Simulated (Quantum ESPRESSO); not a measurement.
## PrIn: 6 runs along one coordinate

System: PrIn (Pm-3m, 2 atoms in the cell).
Method: Kohn-Sham DFT of a periodic cell, PBE, SSSP 1.3 efficiency PBE, spin-polarised (Quantum ESPRESSO 7.5).

The 6 runs differ only in the geometry, by an even scaling of the cell at fixed fractional positions. The structure derives from a Materials Project entry.

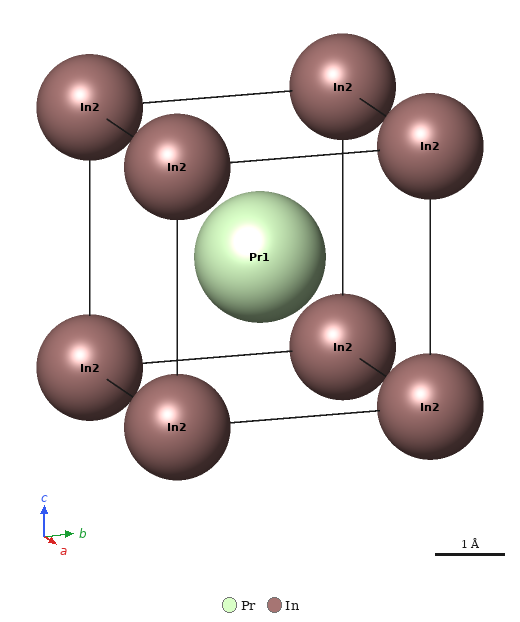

Figure 1. The structure of run 4 (spheres-only view of the cell of the calculation, seen slightly off an axis; atoms are numbered from 1 in the order of the input).

**Input of run 4**
```
&CONTROL
  calculation = 'scf'
  prefix = 'pwscf'
  outdir = './tmp'
  pseudo_dir = './pseudo'
  tprnfor = .true.
  tstress = .true.
  disk_io = 'nowf'
/
&SYSTEM
  ibrav = 0
  nat = 2
  ntyp = 2
  ecutwfc = 55
  ecutrho = 440
  nbnd = 23
  occupations = 'smearing'
  smearing = 'fd'
  degauss = 0.00367493
  nspin = 2
  starting_magnetization(1) = 0.1538
  starting_magnetization(2) = 0
/
&ELECTRONS
  conv_thr = 4d-10
  electron_maxstep = 120
  mixing_beta = 0.3
/
ATOMIC_SPECIES
Pr   140.9077 Pr.paw.z_13.atompaw.wentzcovitch.v1.2.upf
In   114.8180 In.pbe-dn-rrkjus_psl.0.2.2.UPF
CELL_PARAMETERS angstrom
   3.8987302700    0.0000000000    0.0000000000
   0.0000000000    3.8987302700    0.0000000000
   0.0000000000    0.0000000000    3.8987302700
ATOMIC_POSITIONS crystal
Pr     0.5000000000    0.5000000000    0.5000000000
In     0.0000000000    0.0000000000    0.0000000000
K_POINTS automatic
7 7 7 0 0 0
```

Command:
```bash
OMP_NUM_THREADS=1 pw.x -in pw.in > pw.out
```

Lattice vectors (Å) and fractional positions of run 4:
```
   3.898730    0.000000    0.000000
   0.000000    3.898730    0.000000
   0.000000    0.000000    3.898730
Pr  0.500000  0.500000  0.500000
In  0.000000  0.000000  0.000000
```

Run 5 differs from it as follows:
```diff
-   3.8987302700    0.0000000000    0.0000000000
-   0.0000000000    3.8987302700    0.0000000000
-   0.0000000000    0.0000000000    3.8987302700
+   3.9245504282    0.0000000000    0.0000000000
+   0.0000000000    3.9245504282    0.0000000000
+   0.0000000000    0.0000000000    3.9245504282
```

**Results, with one run withheld**

```tsv
run	volume per atom (Å³)	free energy per atom, from the lowest run given (meV)	pressure (GPa)
1	27.853	15.50	2.96
2	28.445	6.52	1.84
3	29.038	1.48	0.84
4	29.631	0.00	−0.08
5	30.223	?	?
6	30.816	6.30	−1.64
```

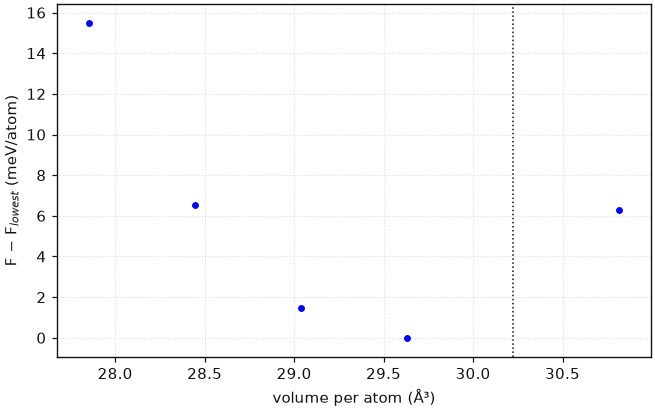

Figure 2. Free energy per atom of the runs given; the dotted line marks run 5.

Estimate the energy of run 5 from the others.

A cubic polynomial in V^(−2/3) (the Birch–Murnaghan form), fitted to the 5 runs given, misses them by under 0.01 meV per atom. With x = V^(−2/3) − 0.10563 Å⁻², it reads F = 1.0337 + 1854.2 x + 8.2879e+05 x² + 1.2251e+06 x³ (meV per atom). At run 5 it gives 1.71 meV per atom, and the run itself gives 1.72. The slope of the fit gives a pressure −dF/dV of −0.86 GPa there, and the run prints −0.90 GPa. The fit has its minimum at 29.599 Å³ per atom, where V d²F/dV² gives 43.3 GPa: the bulk modulus at this level, since symmetry fixes the shape and the positions.

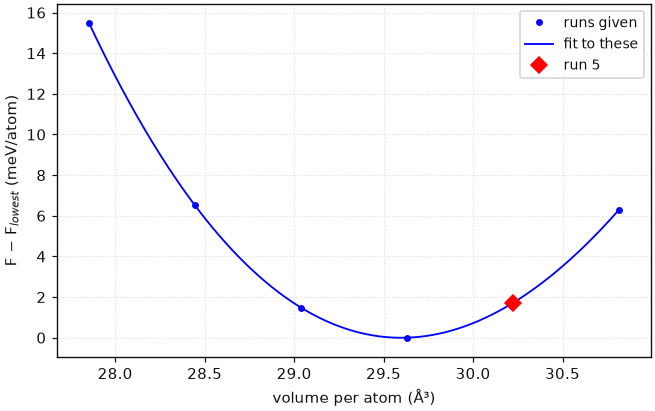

Figure 3. The fit and the withheld run.

**Some lines of the output (run 5)**
```
[...]
     total energy              =    -653.24888184 Ry
     total energy              =    -653.24915081 Ry
     total energy              =    -653.24918432 Ry
     total energy              =    -653.24919133 Ry
     total energy              =    -653.24919397 Ry
     total energy              =    -653.24919459 Ry
     total energy              =    -653.24919477 Ry
     total energy              =    -653.24919480 Ry
     total energy              =    -653.24919481 Ry
     the Fermi energy is    10.9951 ev
!    total energy              =    -653.24919481 Ry
     The total energy is F=E-TS. E is the sum of the following terms:
     Computing stress (Cartesian axis) and pressure
          total   stress  (Ry/bohr**3)                   (kbar)     P=       -9.02
```

Time and hardware: 6 timed runs behind this (PBE single point; inputs of 2 atoms) needed 2.5 to 3.6 min of wall time each (median 2.9 min), on one thread of Arm Neoverse V1. The hosts were shared with other jobs.
